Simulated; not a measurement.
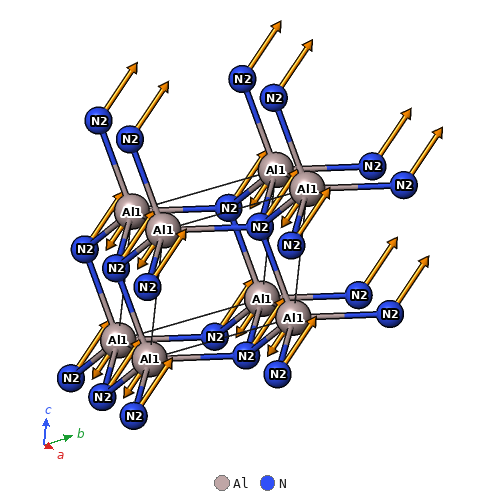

The system is AlN (F-43m, No. 216; 2 atoms in the cell); the picture shows the reference structure; orange arrows give the pattern of the mode. The energy is mapped over a normal mode and a strain (zone-centre modes of the 2-atom cell of this scan). The first coordinate is: amplitude of mode 4 (635 cm⁻¹), largest displacement in the unstrained cell; the second: equal normal strain along x, y and z. Nothing is relaxed (the pattern is fixed in fractional coordinates). The grid has 11 × 7 points; 42 points were computed and 35 follow by symmetry. Points are written as (first, second). Energies: meV per cell, counted from the lowest grid point. All numbers below come from DFT PBE, scalar-relativistic, plane waves, PAW. Settings: cutoff 520 eV, k-mesh 10×10×10, gaussian smearing 0.05 eV, no spin polarisation.

Its coordinates:

```
CELL_PARAMETERS angstrom
0.00000 2.20126 2.20126
2.20126 0.00000 2.20126
2.20126 2.20126 0.00000
ATOMIC_POSITIONS crystal
Al 0.00000 0.00000 0.00000
N 0.75000 0.75000 0.75000
```

The input of one point:

```yaml
crystal:
  lattice:
    - [0.0, 2.2012588983, 2.2012588983]
    - [2.2012588983, 0.0, 2.2012588983]
    - [2.2012588983, 2.2012588983, 0.0]
  atoms:
    - { symbol: Al, position: [0.0, 0.0, 0.0] }
    - { symbol: "N", position: [0.75, 0.75, 0.75] }
basis:
  ecutwfc: 520.0
kpoints:
  mp_grid: { grid: [10, 10, 10] }
hamiltonian:
  xc: pbe
  pseudopotentials: { kind: paw, paw: { folder: soft_1 } }
scf:
  occupations: { method: gaussian, width: 0.05 }
output:
  forces: true
  stress: true
  eigenvalues: true
  write_density: true
  write_potential: true
  elf: true
  volumetric_format: npy
```

Range: amplitude of mode 4 (635 cm⁻¹), largest displacement in the unstrained cell from −0.097 to 0.097 Å; equal normal strain along x, y and z from −2.50 to 2.50 %.

Predict the map.

Answer. The lowest grid point is at (0.000 Å, 0.00 %). It is the only kind of minimum in the scanned range. The highest grid point, (−0.097 Å, −2.50 %), lies 251 meV above the lowest. The gap on the k-mesh is 3.3 eV at the lowest point and runs from 2.9 to 3.4 eV over the map.

```
second ↓, first →  −0.097  −0.078  −0.058  −0.039  −0.019  0.000  0.019  0.039  0.058  0.078  0.097
             2.50     191     147     112      87      72     67     72     87    112    147    191
             1.67     162     115      78      52      36     31     36     52     78    115    162
             0.83     147      97      58      30      13      8     13     30     58     97    147
             0.00     147      94      53      24       6      0      6     24     53     94    147
            −0.83     164     108      64      33      14      8     14     33     64    108    164
            −1.67     198     139      93      60      41     34     41     60     93    139    198
            −2.50     251     189     141     106      85     78     85    106    141    189    251
```

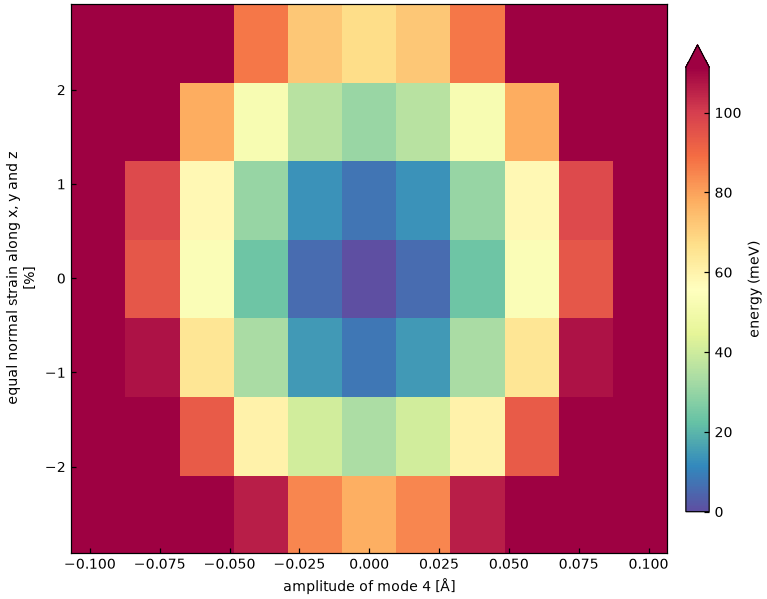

The picture shows one coloured cell a grid point, one colour for all values above the top of the scale.

Time for the 42 points that were run: 4.8 min on 1 thread of Arm Neoverse N1, with other jobs on the host.
